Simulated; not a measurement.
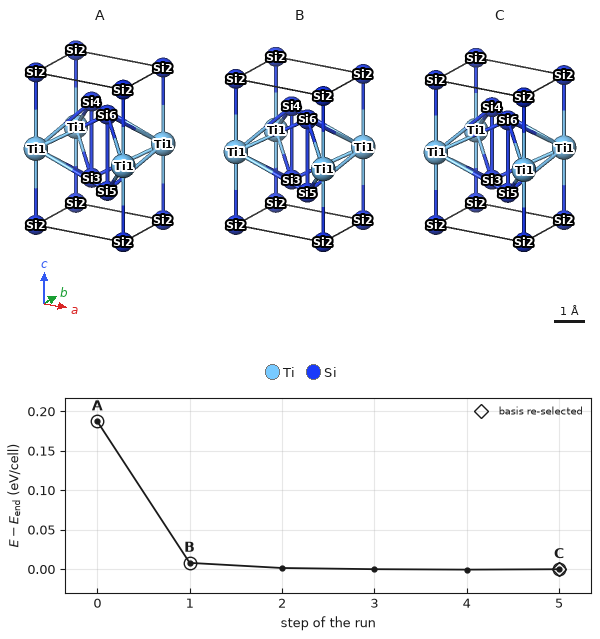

Frames of a relaxation of a crystal of TiSi5 (set up in P6/mmm), marked on the history of the run. A ball-and-stick model of the cell of the calculation, seen slightly off an axis.

Case: 5 of 6 Ti sites taken by Si, cell and atoms relaxed.

All numbers below come from DFT r2SCAN, scalar-relativistic, plane waves, PAW. Settings: plane-wave cutoff 500 eV; k-point mesh 12 × 12 × 8; occupations gaussian; smearing width 0.1 eV; no spin polarisation; cell and atoms relaxed; force threshold 0.015 eV/Å; at most 60 steps.

Question: What happens along the run?

Answer: The atoms keep their places relative to the cell (all moves are under 0.005 Å). Cell: a = b 4.412 → 4.442 Å (+0.7 %), c 5.251 → 4.990 Å (−5.0 %). Volume −3.7 %. Among the contacts that change: Ti1–Si2 2.625 → 2.495 Å, Si3–Si4 2.625 → 2.495 Å, Si3–Si5 2.547 → 2.565 Å, Ti1–Si3 2.865 → 2.852 Å. The space group stays P6/mmm (No. 191). After 4 accepted moves (5 points after the start) the energy has fallen by 0.187 eV per cell of the calculation. Largest force component: 0.066 eV/Å at the start, 0.0016 eV/Å at the end. The pressure goes from −4.69 to −0.04 GPa. The SCF was repeated once at an unchanged geometry on a basis and grid sized afresh for the cell, which shifted the energy by 0.5 meV per cell of the calculation at most. Cost: 4.9 min on 1 thread of Intel(R) Xeon(R) Processor @ 2.50GHz (Skylake/Cascade Lake), on a shared host, peak memory 0.76 GiB. Energy changes below include the shifts from bases selected anew. From step 0 to 1: volume −4.1 %, energy −0.179 eV per cell of the calculation. From step 1 to 5: volume +0.5 %, energy −8.1 meV per cell of the calculation.

```tsv
step	E − E(0), meV/atom	largest force component, eV/Å	pressure, GPa	volume, Å³/atom	note
0	0.00	0.0660	-4.69	14.750	
1	-29.87	0.0251	0.22	14.144	
2	-30.95	0.0245	-0.08	14.237	
3	-31.20	0.0603	0.14	14.189	
4	-31.30	0.0016	-0.04	14.212	
5	-31.21	0.0016	-0.04	14.212	same geometry, new basis
```
